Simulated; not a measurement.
Cell and atoms:

```
Cu Cl
1.0
     5.52651    0.00000    0.00000
     0.00000    5.52651    0.00000
     0.00000    0.00000    5.52651
Cu Cl
4 4
Direct
  0.00000 0.00000 0.00000
  0.00000 0.50000 0.50000
  0.50000 0.00000 0.50000
  0.50000 0.50000 0.00000
  0.25000 0.25000 0.25000
  0.25000 0.75000 0.75000
  0.75000 0.25000 0.75000
  0.75000 0.75000 0.25000
```

Q: What crystal do these data define?

A: The material is CuCl. It belongs to space group F-43m (No. 216) and has a face-centred cubic lattice. Prototype: zinc blende (sphalerite type). One cell contains 4 Cu, 4 Cl, 8 atoms in all. The polyhedra are CuCl4 tetrahedra; they share corners. About every Cu there are four Cl in a tetrahedral arrangement at 2.39 Å. About every Cl there are four Cu in a tetrahedral arrangement at 2.39 Å. The bonds build a three-dimensional framework.

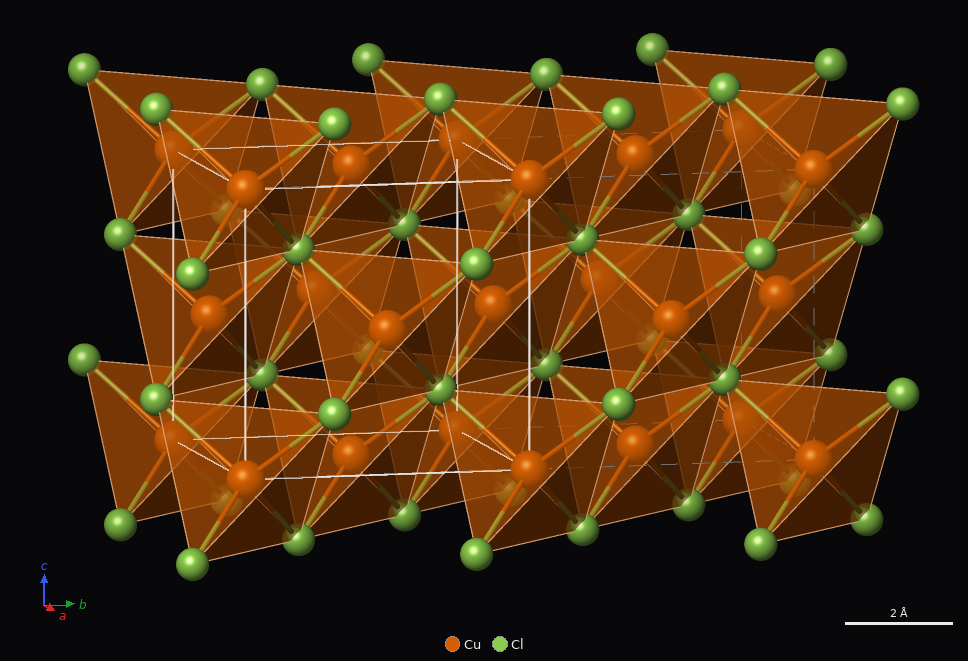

This polyhedral model is shown slightly off an axis. A 1×2×1 array of cells is drawn; the conventional unit cell has the solid edges. A few atoms beyond the faces are included. Colours: copper orange, chlorine green.

Starting structure: a structure as deposited in the Crystallography Open Database. The cell was then strained or its atoms displaced on purpose. The program was used for an electronic-structure calculation on it.

Timing: the run behind this (2 atoms in its input) took 29 s on one thread of Arm Neoverse V2, with a peak memory of 0.35 GiB. Launch command: `dft run input.yaml --threads 1 --pin off --max-ram 3072MiB --backend cpu --events-out ev --progress --plain --runs-dir out`. The host was shared with other jobs. The program was a development build.
